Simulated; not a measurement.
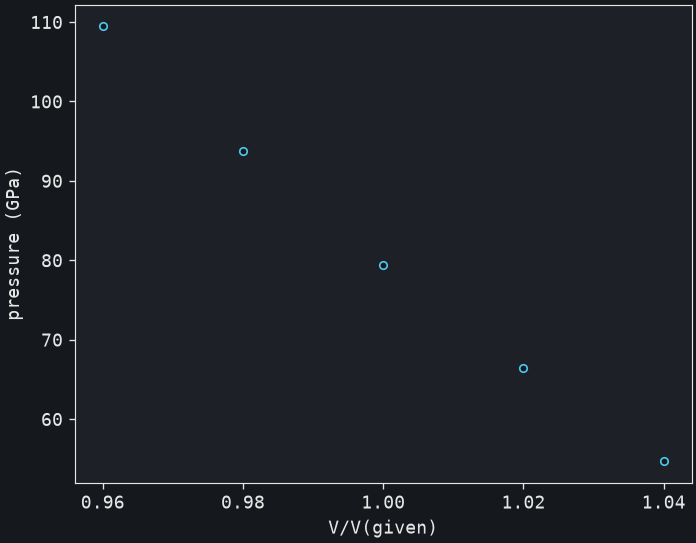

Figure. Pressure against V/V(given) for WN, space group Fm-3m (No. 225).

V(given) is 8.81 Å³/atom.

The pressure falls from 109.5 GPa at V/V(given) 0.96 to 54.7 GPa at 1.04.

Calculation: periodic Kohn-Sham DFT of a crystal at fixed atoms, scaled to the stated factor times the given cell; pressure positive in compression. Level: PBE.

- method: frozen-core PAW
- relativity: scalar
- k mesh: 17×17×17
- occupations: Fermi–Dirac
- smearing width: 0.08 eV
- wave cutoff: 420 eV
- PAW set: soft_2

Starting cell:
```xyz
2
Lattice="0.0000 2.0650 2.0650 2.0650 0.0000 2.0650 2.0650 2.0650 0.0000" Properties=species:S:1:pos:R:3 pbc="T T T"
W     0.0000    0.0000    0.0000
N     2.0650    2.0650    2.0650
```

Caveats: cell far from its zero-pressure volume; no spin-orbit coupling on heavy atoms; the volumes run don't bracket the minimum of the energy, so any equilibrium value is extrapolated.

One of the inputs:
```
crystal:
  lattice:
    - [0.0, 2.065, 2.065]
    - [2.065, 0.0, 2.065]
    - [2.065, 2.065, 0.0]
  atoms:
    - { symbol: W, position: [0.0, 0.0, 0.0] }
    - { symbol: "N", position: [0.5, 0.5, 0.5] }
kpoints:
  mp_grid: { grid: [17, 17, 17] }
  band_path:
    path:
      - [0.0, 0.0, 0.0]
      - [0.5, 0.0, 0.5]
      - [0.625, 0.25, 0.625]
      - [0.375, 0.375, 0.75]
      - [0.0, 0.0, 0.0]
      - [0.5, 0.5, 0.5]
      - [0.5, 0.25, 0.75]
      - [0.5, 0.0, 0.5]
    npoints: 8
scf:
  occupations: { method: fermi_dirac, width: 0.08 }
hamiltonian:
  xc: pbe
  pseudopotentials: { kind: paw }
output:
  forces: true
  stress: true
  eigenvalues: true
  efg: { contact_densities: true }
  populations: true
  bader: true
  dos: { projected: true, de: 0.2, e_range: [-14, 8] }
```

Time and hardware: 5 timed runs behind this (inputs of 2 atoms) took 2.6 to 17 s of wall time each (median 2.7 s), on one thread (processor not recorded). The program was a development build.
